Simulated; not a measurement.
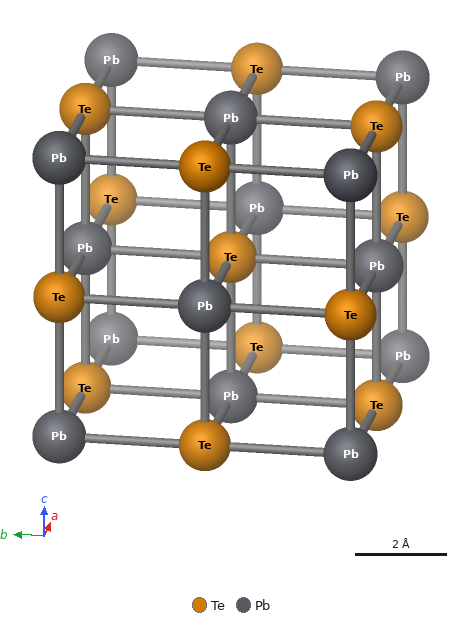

*The structure as given in the input (ball-and-stick view of the cell 4 times as large as that of the calculation, set on its symmetry axes, seen at an oblique angle).*

Near neighbours in the crystal (not all of them lie inside the picture): Te has 6 Pb at 3.29 Å; Pb has 6 Te at 3.29 Å.

# Band-structure calculation of PbTe

PbTe (Fm-3m, 2 atoms in the cell), computed with DFT PBE, scalar-relativistic, plane waves, PAW, no spin polarisation.

The structure derives from an entry of the Crystallography Open Database.

The input:
```yaml
crystal:
  lattice:
    - [0.0, 3.286050727, 3.286050727]
    - [3.286050727, 0.0, 3.286050727]
    - [3.286050727, 3.286050727, 0.0]
  atoms:
    - { symbol: Te, position: [0.5, 0.5, 0.5] }
    - { symbol: Pb, position: [0.0, 0.0, 0.0] }
basis:
  ecutwfc: 420
kpoints:
  mp_grid: { grid: [8, 8, 8] }
  band_path:
    path:
      - [[0.0, 0.0, 0.0], [0.5, 0.0, 0.5], [0.625, 0.25, 0.625]]
      - [[0.375, 0.375, 0.75], [0.0, 0.0, 0.0], [0.5, 0.5, 0.5], [0.5, 0.25, 0.75], [0.5, 0.0, 0.5]]
    npoints: 14
hamiltonian:
  xc: pbe
scf:
  occupations: { method: gaussian, width: 0.02 }
  n_extra_bands: 6
output:
  forces: true
  stress: true
  eigenvalues: true
  populations: true
  dos: { projected: true, de: 0.02, nscf_kmesh: { grid: [12, 12, 12] } }
  bader: true
  write_density: true
  write_potential: true
  elf: true
  volumetric_format: npy
```

Hardware: 1 thread of Intel Xeon @ 2.50GHz (Skylake/Cascade Lake), 189 GiB of memory available, shared host.

Run as:
```bash
dft run input.yaml --threads 1 --pin off --max-ram 2560MiB --backend cpu --events-out ev --progress --plain --runs-dir out
```

What the program printed:
```
scf.n_extra_bands = 6 over 15 filled bands (N_el = 30.0): the run solves 21 bands
Engine: dft, x86_64-unknown-linux-gnu
Pseudopotentials: kind: paw
Pseudopotential: Te, paw, valence charge 16, recommended cutoff 420 eV (normal), Te.paw
Pseudopotential: Pb, paw, valence charge 14, recommended cutoff 420 eV (normal), Pb.paw
Functional definition: PBE
  parameter kappa = 0.804
  parameter beta = 0.06672455060314922
  exchange = pbe_x(kappa = kappa, mu = beta*pi^2/3)
  correlation = pbe_c(beta = beta)
Crystal: 2 atoms, lattice volume = 70.966 Å³
Basis set: ecut = 420 eV, 1411 PW (Γ), exchange–correlation on 64×64×64 points (8 copies of the dense FFT grid, shifted against one another)
Bands: 21, of which v1, the nominal top of the filled ones, is band 15 counted from 1 (14 counted from 0)
Symmetry: 48 space group operations
Space group: Fm-3m (ITA 225), of the structure as read, at distance tolerance 4.1e-5 Å
k-points: 29 of 512
Non-local potential: Te, projectors of the file, l = 0: 2, l = 1: 2, l = 2: 2, l = 3: 2
Non-local potential: Pb, projectors of the file, l = 0: 2, l = 1: 2, l = 2: 2, l = 3: 2
PAW form: soft (Blöchl's): semilocal exchange-correlation on the pseudo side does not see the compensation charge
PAW one-centre angular grid: Te, 590 points (default); XC on 64 Gauss nodes
PAW one-centre angular grid: Pb, 590 points (default); XC on 64 Gauss nodes
Initial density: superposition of atomic densities (neutral atoms: chi_scale 0, normalization atom), corrected by the library's trained network
Initial wavefunctions: pseudopotential atomic-orbital guess
Functional: x = pbe(κ = 0.804, μ = 0.2195149727645171), c = pbe(β = 0.06672455060314922)
SCF iter   1: F=—  HF=-18887.187692 eV  |F-HF|=—  |Δ(HF+E_count)|=         —  Δρ=5.36e-4  dr2=2.61e-4  ethr=1.77e-3  ⟨swp⟩=7.5  Hψ=3319  notcnv=0
preconditioner: auto → none  [insulator: Δε(μ)=0.827 eV  Ē_g=16.143 eV  σ=0.020 eV  W_gap=1.00  n_scr=14 (ndim 8)  ℏωp=19.7 eV  f_vac=0.019  D(μ)=0.00/eV (n_scr^D=0)  ε∞_Penn≈2.5]
SCF iter   2: F=—  HF=-18887.186071 eV  |F-HF|=—  |Δ(HF+E_count)|=   1.62e-3  Δρ=4.00e-4  dr2=1.20e-4  ethr=8.70e-7  ⟨swp⟩=3.1  Hψ=1590  notcnv=0  defer=34
SCF iter   3: F=—  HF=-18887.186052 eV  |F-HF|=—  |Δ(HF+E_count)|=   1.96e-5  Δρ=1.93e-4  dr2=1.98e-5  ethr=4.00e-7  ⟨swp⟩=2.0  Hψ=792  notcnv=0  defer=34
SCF iter   4: F=—  HF=-18887.186086 eV  |F-HF|=—  |Δ(HF+E_count)|=   3.49e-5  Δρ=9.41e-5  dr2=7.49e-6  ethr=6.62e-8  ⟨swp⟩=2.0  Hψ=994  notcnv=0  defer=35
SCF iter   5: F=—  HF=-18887.186082 eV  |F-HF|=—  |Δ(HF+E_count)|=   4.25e-6  Δρ=4.01e-5  dr2=1.31e-6  ethr=2.50e-8  ⟨swp⟩=2.0  Hψ=989  notcnv=0  defer=34
SCF iter   6: F=-18887.186082 eV  HF=-18887.186082 eV  |F-HF|=9.53e-8  |Δ(HF+E_count)|=   3.10e-7  Δρ=9.90e-6  dr2=8.22e-8  ethr=3.33e-10  ⟨swp⟩=11.5  Hψ=4707  notcnv=0
SCF 1 converged in 6 iterations: F = -18887.186082 eV  dr2 = 8.22e-8
  greatest PAW one-centre occupation: 0.998 electrons in one spin orbital (limit 2), on the Te atom at site 0 (counted from 0), in its partial waves of l = 2
NSCF: frozen V_eff on 86 k-points
NSCF: frozen V_eff on 72 k-points
SCF converged after 6 iterations
Free energy (F): -18887.186082 eV
Harris-Foulkes:  -18887.186082 eV  (|F-HF|=9.53e-8)
Internal energy: -18887.186082 eV  (E = F + TS)
E sigma→0 (E₀):  -18887.186082 eV
Fermi energy:    8.323405 eV
--- Per-component energies (eV) ---
  E_band       = -335.447008
  E_kinetic    = 467.000915
  E_local      = -2461.104915  (includes V_loc(G=0)·N_el)
  E_nonlocal   = 39.735653
  E_hartree    = 1283.678488
  E_xc         = -344.944923
  E_vxc        = -236.263417  (∫ρ·V_xc dr)
  E_paw        = -15066.426510  (= ΣΔE_a)
  E_vpaw       = -712.154355  (= ΣTr[D̂ρ^β])
  E_aug_tail   = -0.000163  (compensation charges beyond the density's cutoff)
  E_ewald      = -2805.124627
  E_smearing   = -0.000000  (= −TS)
  E_closure    = 0.000000  (closes the sum)
  Σ components = -18887.186082   (vs F -18887.186082, Δ=0.00e0)
--- Forces (eV/Å), atoms counted from 1 ---
  atom   1  Te     0.00000000    -0.00000000     0.00000000
  atom   2  Pb    -0.00000000    -0.00000000    -0.00000000
  max |Σ_I F_I| component: 3.87e-29 eV/Å
--- Stress (GPa, compression-positive) ---
       -0.045734       0.000000       0.000000
       -0.000000      -0.045734       0.000000
        0.000000      -0.000000      -0.045734
  P = ⅓ Tr σ = -0.0457 GPa (-0.457 kbar)
--- Band table (eV; the first three rows and the last of 29) ---
  k-point 0: bands = ["-28.0619", "-28.0619", "-28.0576", "-28.0576", "-28.0576", "-8.7430", "-8.7430", "-8.7380", "-8.7380", "-8.7380", "-3.7009", "2.1987", "6.7515", "6.7515", "6.7515", "11.9295", "11.9295", "11.9295", "13.8433", "13.8433", "13.8433"]
  k-point 1: bands = ["-28.0619", "-28.0619", "-28.0576", "-28.0576", "-28.0576", "-8.7445", "-8.7445", "-8.7377", "-8.7362", "-8.7362", "-3.5767", "1.8316", "6.7889", "6.7889", "6.9440", "11.1948", "11.3813", "11.3813", "13.6876", "14.1257", "14.1257"]
  k-point 2: bands = ["-28.0619", "-28.0619", "-28.0575", "-28.0574", "-28.0574", "-8.7489", "-8.7489", "-8.7368", "-8.7312", "-8.7312", "-3.2212", "0.9801", "6.9045", "6.9045", "7.3221", "10.0612", "10.4159", "10.4159", "13.9707", "14.9025", "14.9025"]
  k-point 28: bands = ["-28.0620", "-28.0617", "-28.0574", "-28.0574", "-28.0570", "-8.7765", "-8.7444", "-8.7319", "-8.7319", "-8.7173", "-2.0579", "0.1136", "4.4748", "4.4748", "7.6305", "9.6346", "13.1117", "13.1117", "14.6612", "14.6612", "18.8737"]
--- Löwdin populations: 2 sites ---
  site symbol       q [e]
     0     Te     16.2087
     1     Pb     13.7410
  spilling = 0.001679 (of n_electrons = 30.000000)
--- Bader charges: 2 sites ---
  site symbol  charge [e]  shift [e]
     0     Te     -0.7121     0.0000
     1     Pb      0.7121     0.0000
  estimated error of the sums over rays = 2.9e-4 e
```

File bader_charges.tsv:
```
# site	symbol	x_ang	y_ang	z_ang	partial_charge_e	electrons	volume_ang3	relative_density_drop	shared_charge_e	partial_wave_shift_e
# quadrature_error_electrons = 2.9e-4
0	Te	3.2861	3.2861	3.2861	-0.71208	52.71208	41.80	-	-0.71208	0.00000
1	Pb	0.0000	0.0000	0.0000	0.71208	81.28792	29.16	-	0.71208	0.00000
```

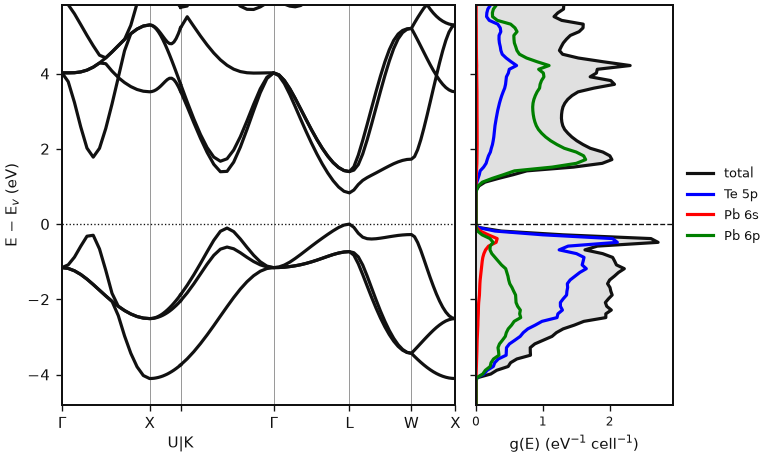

*Band structure along Γ–X–U|K–Γ–L–W–X and density of states (projected on Löwdin-orthogonalised atomic shells), with energies from the valence-band top.*

There is a gap of 0.83 eV on this path, direct, at L.

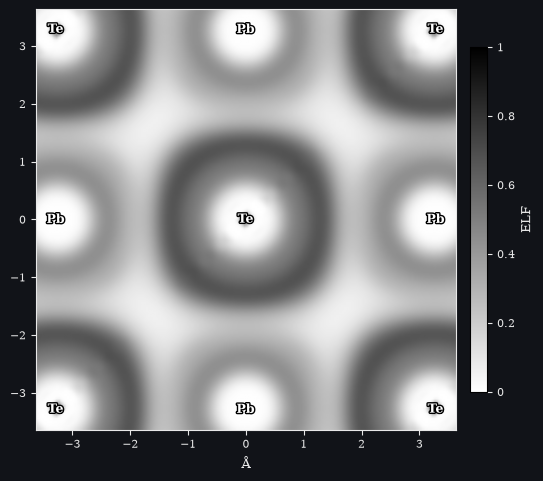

*Electron localisation function on the (001) plane of the conventional cell.*

Te–Pb (3.29 Å): the ELF peaks at about 0.65 in the valence shell of Te, 1.3 Å from its nucleus, and drops to about 0.25 between the two atoms. The plotted fields are those of the smooth pseudo-waves, so they aren't physical inside the PAW spheres.

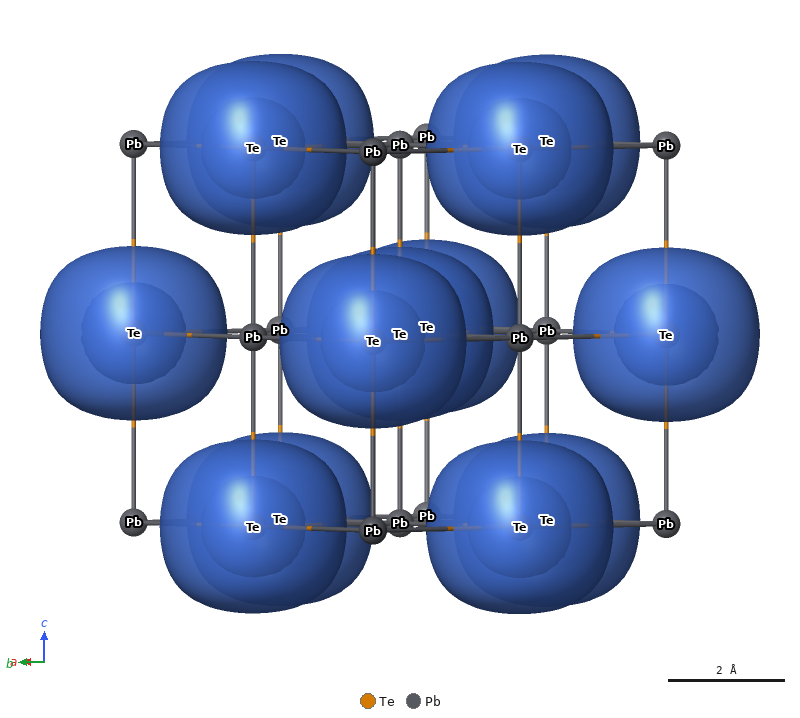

*Isosurface of the ELF at 0.5 (blue), seen at an oblique angle. Only the valence region is drawn (cores and ρ < 0.01 e/Å³ removed). Sticks mark near contacts. The outline is the cell set on symmetry axes.*

Profiles from the grid: Te–Pb (3.29 Å): the ELF peaks at about 0.65 in the valence shell of Te, 1.3 Å from its nucleus, and drops to about 0.25 between the two atoms.

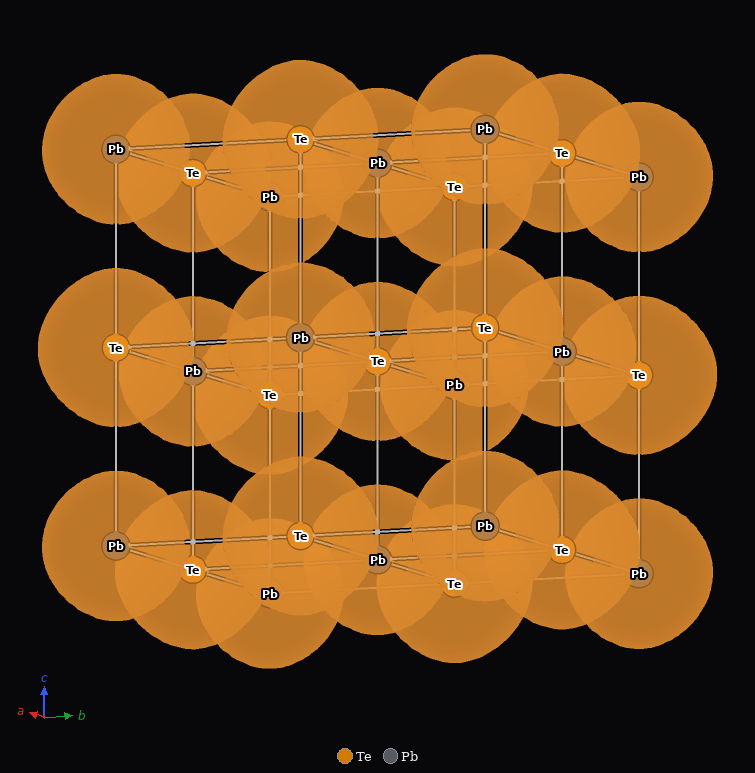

*Isosurface of the valence charge density (pseudo) at 0.3 e/Å³ (orange), seen at an oblique angle. Sticks mark near contacts. The outline is the cell set on symmetry axes.*

At this value the density breaks into separate islands; it holds about 80 % of the electrons treated as valence (semicore included). It is pinched off along the Te–Pb (3.29 Å) contacts. On the grid the lowest density along these lines, outside the cores, is 0.18 e/Å³ (Te–Pb, 3.29 Å).

Results in brief:

- outcome: converged
- space group (tolerance 0.01 Å): Fm-3m (225)
- electrons treated: 30
- free energy: −18887.1861 eV
- Fermi energy: 8.323 eV
- gap on the k-point mesh: 0.83 eV
- gap on the band path: 0.83 eV
- pressure: −0.05 GPa
- largest force (length of the vector): under 0.001 eV/Å
- wall time: 53 s
- peak memory: 0.39 GiB

Remarks:

Spin–orbit coupling is left out, which matters for Pb.
